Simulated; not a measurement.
## Single-point calculation, with input and output: TiSi₂

- system: TiSi₂ (P1, 6 atoms in the cell)
- method: DFT PBE, scalar-relativistic, plane waves, PAW, no spin polarisation

The structure derives from an entry of the Crystallography Open Database. It belongs to a series of runs on one base structure; here: atom 3 (Si) moved -0.100 A towards its neighbour atom 5 (Si) at 2.534 A. Figures and captions count atoms from 1; the log counts them from 0 in places.

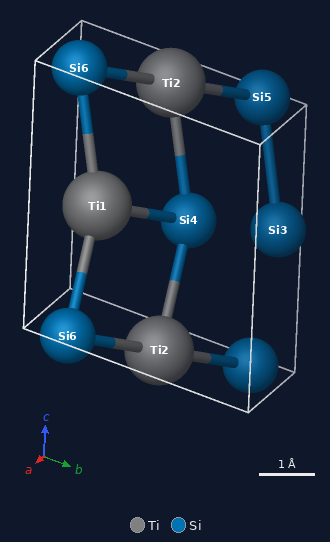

**Figure 1.** The structure as given in the input (ball-and-stick view of the cell of the calculation, set on other vectors, seen slightly off an axis; atoms are numbered from 1 in the order of the input).

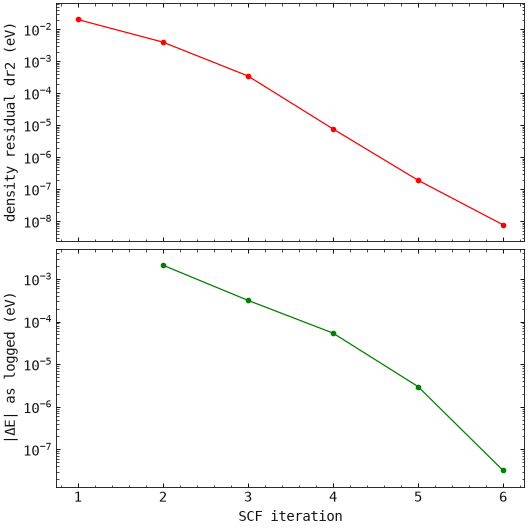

**Figure 2.** Convergence of the self-consistent field: density residual dr2 and size of the energy change against the SCF iteration. The residual falls at every step.

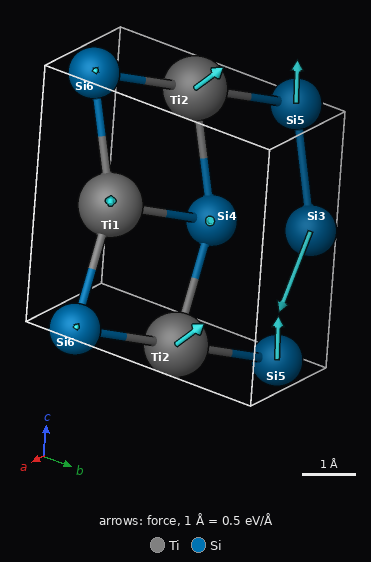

**Figure 3.** Forces on the atoms as teal arrows (ball-and-stick view of the cell of the calculation, set on other vectors, seen slightly off an axis; atoms are numbered from 1 in the order of the input). The largest act on Si3 (0.85 eV/Å); Si5 (0.44 eV/Å); Ti2 (0.40 eV/Å). The geometry is not a stationary point of this energy.

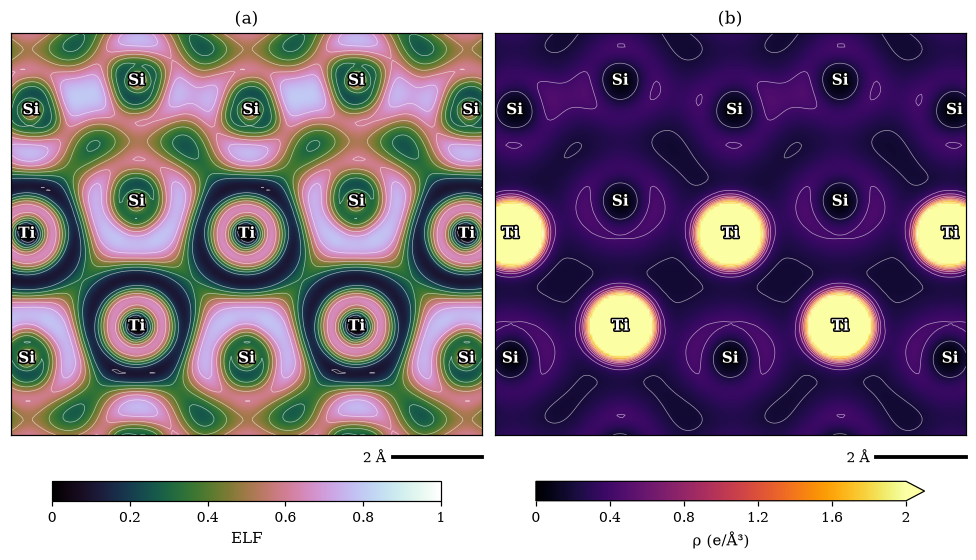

**Figure 4.** (a) electron localisation function; (b) valence pseudo-density on the (110) plane of the conventional cell. Ti–Si (2.56 Å): ρ at the midpoint is about 0.33 e/Å³; the ELF is about 0.40 at the midpoint. Ti–Si (2.76 Å): ρ at the midpoint is about 0.25 e/Å³; the ELF is about 0.40 at the midpoint. Away from the nuclei the density in this plane falls to 0.17 e/Å³ at its lowest. The strong features right at Ti lie inside the PAW spheres (semicore, d or f shells) and say nothing about bonding. The fields are those of the smooth PAW valence density.

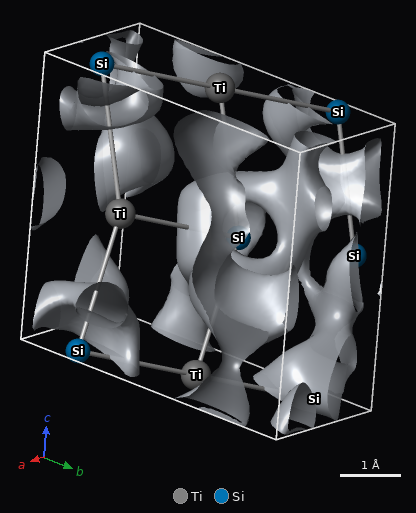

**Figure 5.** Isosurface of the ELF at 0.65 (grey), seen slightly off an axis. Core shells and regions of very low density are left out. Sticks mark near contacts. The outline is the cell set on symmetry axes. Values along some short contacts: Ti–Si (2.50 Å): the ELF is about 0.40 at the midpoint.

These pictures come from the run below.

Input file
```yaml
crystal:
  lattice:
    - [0.0, 4.1351811254, 4.2795976059]
    - [2.4038689114, 0.0, 4.2795976059]
    - [2.4038689114, 4.1351811254, 0.0]
  atoms:
    - { symbol: Ti, position: [0.75, 0.75, 0.75] }
    - { symbol: Ti, position: [0.5, 0.5, 0.5] }
    - { symbol: Si, position: [0.0838116185, 0.4359185565, 0.0838116185] }
    - { symbol: Si, position: [0.4131755411, 0.0868244589, 0.4131755411] }
    - { symbol: Si, position: [0.1631755411, 0.8368244589, 0.1631755411] }
    - { symbol: Si, position: [0.8368244589, 0.1631755411, 0.8368244589] }
basis:
  ecutwfc: 420
kpoints:
  mp_grid: { grid: [14, 14, 14] }
hamiltonian:
  xc: pbe
scf:
  occupations: { method: gaussian, width: 0.15 }
output:
  forces: true
  stress: true
  eigenvalues: true
  write_density: true
  write_potential: true
  elf: true
  volumetric_format: npy
```

Launch command:
```bash
dft run input.yaml --threads 1 --pin off --max-ram 2560MiB --backend cpu --events-out ev --progress --plain --runs-dir out
```

What the program printed
```
Engine: dft, x86_64-unknown-linux-gnu
Pseudopotentials: kind: paw
Pseudopotential: Ti, paw, valence charge 12, recommended cutoff 420 eV (normal), Ti.paw
Pseudopotential: Si, paw, valence charge 4, recommended cutoff 420 eV (normal), Si.paw
Functional definition: PBE
  parameter kappa = 0.804
  parameter beta = 0.06672455060314922
  exchange = pbe_x(kappa = kappa, mu = beta*pi^2/3)
  correlation = pbe_c(beta = beta)
Crystal: 6 atoms, lattice volume = 85.082 Å³
Basis set: ecut = 420 eV, 1627 PW (Γ), exchange–correlation on 80×72×64 points (8 copies of the dense FFT grid, shifted against one another)
Bands: 26, of which v1, the nominal top of the filled ones, is band 20 counted from 1 (19 counted from 0)
Symmetry: 1 space group operations
Space group: P1 (ITA 1), of the structure as read, at distance tolerance 4.4e-5 Å
k-points: 1376 of 2744 (time reversal used)
Non-local potential: Ti, projectors of the file, l = 0: 3, l = 1: 2, l = 2: 3, l = 3: 1
Non-local potential: Si, projectors of the file, l = 0: 2, l = 1: 2, l = 2: 2
PAW form: soft (Blöchl's): semilocal exchange-correlation on the pseudo side does not see the compensation charge
PAW one-centre angular grid: Ti, 590 points (default); XC on 64 Gauss nodes
PAW one-centre angular grid: Si, 110 points (default); XC on 64 Gauss nodes
Initial density: superposition of atomic densities (neutral atoms: chi_scale 0, normalization atom), corrected by the library's trained network
Initial wavefunctions: pseudopotential atomic-orbital guess
Functional: x = pbe(κ = 0.804, μ = 0.2195149727645171), c = pbe(β = 0.06672455060314922)
SCF iter   1: F=—  HF=-7545.898443 eV  |F-HF|=—  |Δ(HF+E_count)|=         —  Δρ=4.10e-3  dr2=2.01e-2  ethr=1.77e-3  ⟨swp⟩=6.0  Hψ=175754  notcnv=0
preconditioner: auto → Kerker (q_TF=auto, 2.406 Å⁻¹)  [metal: Δε(μ)=0.002 eV  Ē_g=6.304 eV  σ=0.150 eV  W_gap=0.01  n_scr=16 (ndim 8)  ℏωp=19.7 eV  f_vac=0.000  D(μ)=2.24/eV (n_scr^D=16)]
SCF iter   2: F=—  HF=-7545.896329 eV  |F-HF|=—  |Δ(HF+E_count)|=   2.11e-3  Δρ=1.96e-3  dr2=3.96e-3  ethr=5.02e-5  ⟨swp⟩=1.1  Hψ=46967  notcnv=0
SCF iter   3: F=—  HF=-7545.896013 eV  |F-HF|=—  |Δ(HF+E_count)|=   3.15e-4  Δρ=5.59e-4  dr2=3.47e-4  ethr=9.91e-6  ⟨swp⟩=2.5  Hψ=47705  notcnv=0
SCF iter   4: F=—  HF=-7545.895959 eV  |F-HF|=—  |Δ(HF+E_count)|=   5.37e-5  Δρ=9.65e-5  dr2=7.68e-6  ethr=8.68e-7  ⟨swp⟩=2.0  Hψ=48421  notcnv=0
SCF iter   5: F=—  HF=-7545.895957 eV  |F-HF|=—  |Δ(HF+E_count)|=   2.98e-6  Δρ=1.84e-5  dr2=1.91e-7  ethr=1.92e-8  ⟨swp⟩=2.0  Hψ=48698  notcnv=0
SCF iter   6: F=-7545.895957 eV  HF=-7545.895957 eV  |F-HF|=5.16e-9  |Δ(HF+E_count)|=   3.20e-8  Δρ=2.94e-6  dr2=7.71e-9  ethr=2.50e-10  ⟨swp⟩=11.5  Hψ=225383  notcnv=0
SCF 1 converged in 6 iterations: F = -7545.895957 eV  dr2 = 7.71e-9
  greatest PAW one-centre occupation: 0.999 electrons in one spin orbital (limit 2), on the Ti atom at site 0 (counted from 0), in its partial waves of l = 0
SCF converged after 6 iterations
Free energy (F): -7545.895957 eV
Harris-Foulkes:  -7545.895957 eV  (|F-HF|=5.16e-9)
Internal energy: -7545.870716 eV  (E = F + TS)
E sigma→0 (E₀):  -7545.883336 eV
Entropy (-TS):   -0.025240 eV (-4.207 meV/atom)
Fermi energy:    12.438322 eV
--- Per-component energies (eV) ---
  E_band       = -221.740520
  E_kinetic    = 718.038901
  E_local      = -2042.225409  (includes V_loc(G=0)·N_el)
  E_nonlocal   = 116.896240
  E_hartree    = 889.063898
  E_xc         = -422.921004
  E_vxc        = -440.754868  (∫ρ·V_xc dr)
  E_paw        = -4146.014051  (= ΣΔE_a)
  E_vpaw       = -351.819584  (= ΣTr[D̂ρ^β])
  E_aug_tail   = 0.000260  (compensation charges beyond the density's cutoff)
  E_ewald      = -2658.709552
  E_smearing   = -0.025240  (= −TS)
  E_closure    = -0.000000  (closes the sum)
  Σ components = -7545.895957   (vs F -7545.895957, Δ=0.00e0)
--- Forces (eV/Å), atoms counted from 1 ---
  atom   1  Ti     0.10874769    -0.06347720     0.06058303
  atom   2  Ti    -0.18397615    -0.03980785     0.34906544
  atom   3  Si    -0.21004912     0.13432964    -0.81242302
  atom   4  Si     0.08412832    -0.05183096    -0.05178570
  atom   5  Si     0.19503181     0.04527651     0.38676916
  atom   6  Si     0.00611949    -0.02449111     0.06778822
  max |Σ_I F_I| component: 2.88e-6 eV/Å
--- Stress (GPa, compression-positive) ---
        0.187546       0.305830       0.016854
        0.305830      -0.161024      -0.190670
        0.016854      -0.190670       0.661431
  P = ⅓ Tr σ = 0.2293 GPa (2.293 kbar)
--- Band table (eV; the first three rows and the last of 1376) ---
  k-point 0: bands = ["-43.8441", "-43.8172", "-20.2231", "-20.2164", "-20.1400", "-20.1250", "-20.1090", "-20.1021", "-0.0776", "5.7323", "6.6040", "7.1725", "7.5105", "8.6387", "8.7077", "9.9147", "10.1677", "10.4385", "10.6645", "11.0507", "11.5332", "14.4622", "15.4991", "15.6629", "15.7668", "15.8603"]
  k-point 1: bands = ["-43.8439", "-43.8174", "-20.2233", "-20.2159", "-20.1412", "-20.1251", "-20.1087", "-20.1021", "-0.0246", "5.6709", "6.3490", "7.1056", "7.6573", "8.6276", "8.8434", "9.9468", "10.0472", "10.4041", "10.8856", "11.0690", "11.5174", "14.4125", "15.4711", "15.5691", "15.7874", "15.8311"]
  k-point 2: bands = ["-43.8431", "-43.8181", "-20.2241", "-20.2139", "-20.1447", "-20.1252", "-20.1083", "-20.1022", "0.1327", "5.4954", "5.8520", "6.9851", "7.7785", "8.5874", "9.1717", "9.6719", "10.3101", "10.4578", "11.1035", "11.2495", "11.4953", "14.2624", "15.2880", "15.3860", "15.5697", "15.7227"]
  k-point 1375: bands = ["-43.8372", "-43.8238", "-20.2289", "-20.1946", "-20.1789", "-20.1165", "-20.1141", "-20.0971", "1.7653", "3.2309", "4.6553", "6.6283", "7.3854", "7.8826", "9.8675", "9.9921", "10.4768", "11.3851", "12.3830", "12.6786", "13.3861", "13.7770", "14.0924", "14.6044", "15.0054", "15.0818"]
```

Results in brief

| quantity | value |
| --- | --- |
| outcome | converged |
| space group (tolerance 0.01 Å) | P1 (1) |
| electrons treated | 40 |
| free energy | −7545.8960 eV |
| Fermi energy | 12.438 eV |
| gap on the k-point mesh | none (metallic) |
| pressure | 0.23 GPa |
| largest force (length of the vector) | 0.850 eV/Å |
| hardware | 1 thread of AMD EPYC (Zen 5), 64 GiB of memory available, shared host |
| wall time | 1.8 min |
| peak memory | 2.4 GiB |
